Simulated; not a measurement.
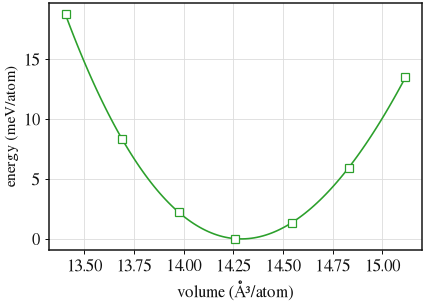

The plot gives the computed energy against volume for BeS, space group F-43m (No. 216).

The given structure:
```cif
data_structure
_symmetry_space_group_name_H-M 'P 1'
_symmetry_Int_Tables_number 1
_cell_length_a 3.4295
_cell_length_b 3.4295
_cell_length_c 3.4295
_cell_angle_alpha 60.000
_cell_angle_beta 60.000
_cell_angle_gamma 60.000
_cell_volume 28.52
loop_
_atom_site_label
_atom_site_type_symbol
_atom_site_fract_x
_atom_site_fract_y
_atom_site_fract_z
_atom_site_occupancy
S1 S 0.75000 0.75000 0.75000 1
Be1 Be 0.00000 0.00000 0.00000 1
```

Computed with an electronic-structure code: plane-wave DFT, no spin polarisation; energies at scaled volumes of the given cell, shape and fractions fixed, counted from the fit's minimum, third-order Birch-Murnaghan fit. Level: HSE06.

k mesh 6×6×6; occupations Fermi–Dirac; smearing width 0.05 eV; potentials built-in PAW; wave cutoff 420 eV; density cutoff 1680 eV.

From this curve and the settings, what does the calculation give for the pressure at the same points?

The pressure falls from 7.14 GPa at volume 13.40 Å³/atom to −5.01 GPa at 15.12 Å³/atom, and changes sign near 14.29 Å³/atom.

| volume (Å³/atom) | pressure (GPa) |
| --- | --- |
| 13.40 | 7.14 |
| 13.69 | 4.60 |
| 13.98 | 2.30 |
| 14.26 | 0.21 |
| 14.55 | −1.70 |
| 14.83 | −3.43 |
| 15.12 | −5.01 |

Run time: the HSE06 equation of state behind this (2 atoms in its input) needed 83 s of wall time on 2 threads of AMD EPYC 7R13 (Zen 3). The host was shared, so the time is rough. The program was a development build.
